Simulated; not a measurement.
Input

```
crystal:
  lattice:
    - [3.8738995432, 0.0, 0.0]
    - [0.0, 3.8738995432, 0.0]
    - [0.0, 0.0, 25.8481515916]
  atoms:
    - { symbol: P, position: [0.0, 0.5, 0.3288436301] }
    - { symbol: Al, position: [0.5, 0.5, 0.3818311837] }
    - { symbol: P, position: [0.5, 0.0, 0.4348187373] }
    - { symbol: Al, position: [0.0, 0.0, 0.485716154] }
    - { symbol: P, position: [0.0, 0.5, 0.5410221573] }
    - { symbol: Al, position: [0.5, 0.5, 0.5937737567] }
    - { symbol: H, position: [0.5, 0.5, 0.6757912268] }
    - { symbol: H, position: [0.4112026997, 0.3279613309, 0.6757912268] }
basis:
  ecutwfc: 500
kpoints:
  mp_grid: { grid: [7, 7, 1] }
hamiltonian:
  xc: r2scan
scf:
  occupations: { method: gaussian, width: 0.05 }
output:
  forces: true
  eigenvalues: true
  write_density: true
  write_potential: true
  elf: true
  volumetric_format: npy
relax:
  adjacent_minimum: "off"
  f_tol: 0.03
  max_steps: 70
  constraints: [{ sites: [0, 1, 2] }]
efield:
  axis: 3
  dipole_correction: true
  ramp_width: 0.04
```

Command:

```sh
dft run input.yaml --threads 4 --pin off --max-ram 10240MiB --backend cpu --events-out ev --progress --plain --runs-dir out
```

The fields are those of the run's last geometry, not of the input's.

Relaxed with some atoms or directions held in place (force components of up to 0.5 eV/Å remain).

The calculation used DFT r2SCAN, scalar-relativistic, plane waves, PAW.

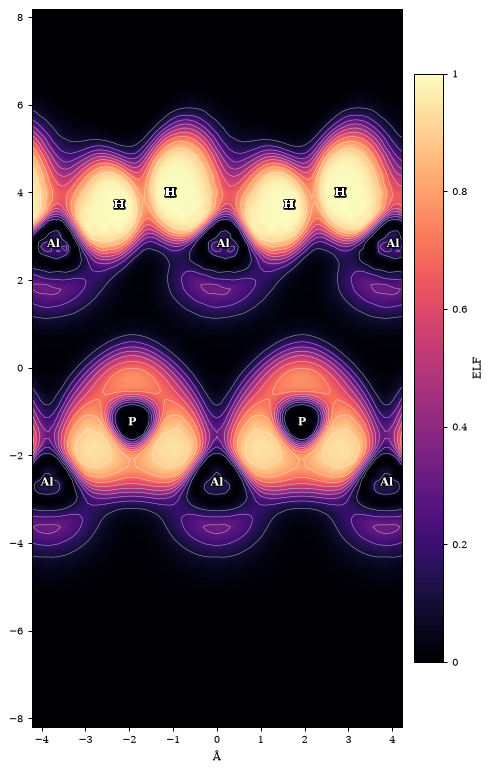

Al3P3H2 (slab). Electron localisation function on the (100) plane of the calculation cell, a cut from vacuum to vacuum.

In a PAW calculation such maps are meaningful between the atoms, not at the nuclei.

What do the fields say about this system?

The plane passes through Al, P and H nuclei.
Al–H (1.68 Å): the ELF peaks at about 1 in the valence shell of H, 0.6 Å from its nucleus, and is about 1 at the midpoint.
Al–P (2.37 Å): the ELF peaks at about 0.95 between the atoms.
Al–H (1.73 Å): the ELF peaks at about 1 in the valence shell of H, 0.6 Å from its nucleus, and is about 1 at the midpoint.
Al–P (2.37 Å): the ELF peaks at about 0.95 between the atoms.

Time and hardware: the r2SCAN relaxation behind this (8 atoms in its input) took 5.6 min of wall time on 4 threads of Intel Xeon Platinum 8488C (Sapphire Rapids), with a peak memory of 1.6 GiB. The host was shared, so the time is rough. The program was a development build.
